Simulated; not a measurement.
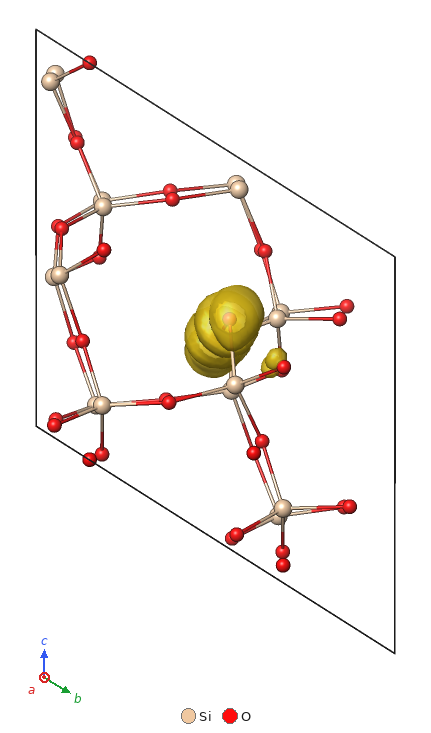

Figure. Interstitial O in SiO2 (48-site supercell, relaxed). Density of the Kohn–Sham states between +2.19 and +2.30 eV from the Fermi level (set midway between the highest filled and lowest empty level), scaled to one electron: yellow surface at 0.04 1/Å³, in the supercell (defect at the centre) seen along the a axis.

Host space group I-42d; k mesh 2×2×2, Gaussian smearing of 0.05 eV; spin-polarised. The whole host distorts in the relaxation (its database cell isn't a minimum at this level), so more than the defect changes. The O atom has relaxed 1.3 Å away from where it was put; distances are from its end position. Periodic copies of the defect are only 9.5 Å apart, so its states may overlap. The defect started at one place with small seeded moments; other sites and spin states weren't tried.

The calculation used DFT PBE, scalar-relativistic, plane waves, PAW.

Core electrons are frozen (PAW), so the fields are smoothed inside the atomic spheres.

Q: Is this a localised defect state, and where does it sit?

A: The summed density of these states is localised: about 95 % of it stands above the even share that like atoms far from the site hold, and about 85 % lies on the three atoms within 1.8 Å of the site, out of 49. The largest shares are on the O atom at the site (40 %) and one O atom 1.5 Å from the site (40 %).
- Shares are sums over atomic cells sized by the Bader volumes.
- Projected on a minimal set of atomic orbitals, a measure other than the cells, its character is O 2p (80 %) and O 2s (10 %).
- The window holds 2 spin-orbitals, empty.
- The perfect supercell's gap on this k mesh is 6.0 eV (semilocal functionals narrow gaps, and a coarse mesh can miss the band edges).

Run times: 4 timed runs behind this (inputs of 48 to 49 atoms) took 7.1 s to 15 min of wall time each, on 4 threads of Arm Neoverse V1. Launch command: `dft run input.yaml --threads 4 --pin off --max-ram 10240MiB --backend cpu --events-out ev --progress --plain --runs-dir out`. The machines were shared, and the program was a development build.
